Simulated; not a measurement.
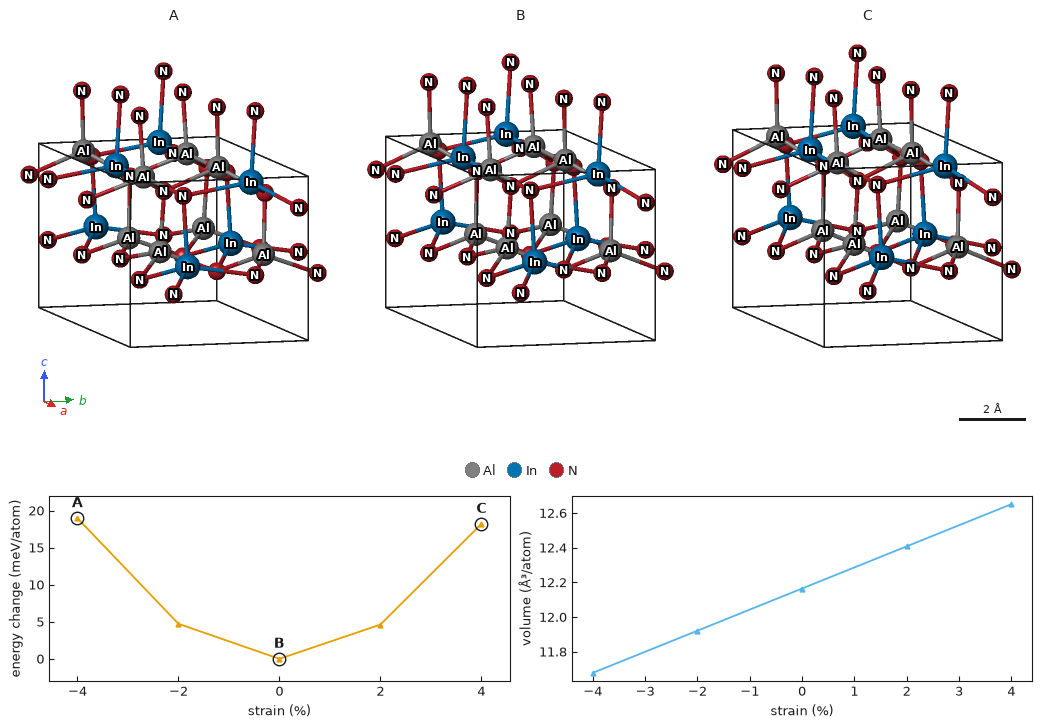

Members of a series of calculations on solid Al₂InN₃ (set up in Cmc2_1), marked on the first curve. A ball-and-stick model of the conventional cell (2 times the calculation's cell), seen slightly off an axis. Lengths and directions refer to the drawn axes.

Method: DFT PBE, scalar-relativistic, plane waves, PAW. (plane-wave cutoff 420 eV; k-point mesh 6 × 6 × 6; occupations gaussian; smearing width 0.02 eV; no spin polarisation)

Which kind of strain is it, and how does the structure respond?

Strain along c alone, the other axes held, atoms relaxed. A (strain −4.0 %): energy change 19.0 meV/atom, volume 11.68 Å³ per atom. B (strain 0.0 %): energy change 0.0 meV/atom, volume 12.16 Å³ per atom. C (strain 4.0 %): energy change 18.2 meV/atom, volume 12.65 Å³ per atom. The rest compares A with C. The drawn cell changes as follows: a unchanged at 9.834 Å, b unchanged at 5.655 Å, c 5.039 → 5.459 Å (+8.3 %); the volume changes by +8.3 %. Among the bonded contacts that change: Al–N 1.880 → 1.926 to 1.969 Å, In–N 2.179 → 2.199 to 2.240 Å, In–N 2.155 → 2.204 Å.

Wall time of the runs with 12 atoms in the input, where recorded: PBE single point, 29 s on 2 threads of AMD EPYC (Zen 3); PBE relaxation (4 runs), 79 to 86 s each on 2 threads of Arm Neoverse V2. Each time covers all that its run computed. The hosts were shared, so the times are rough. The program was a development build.
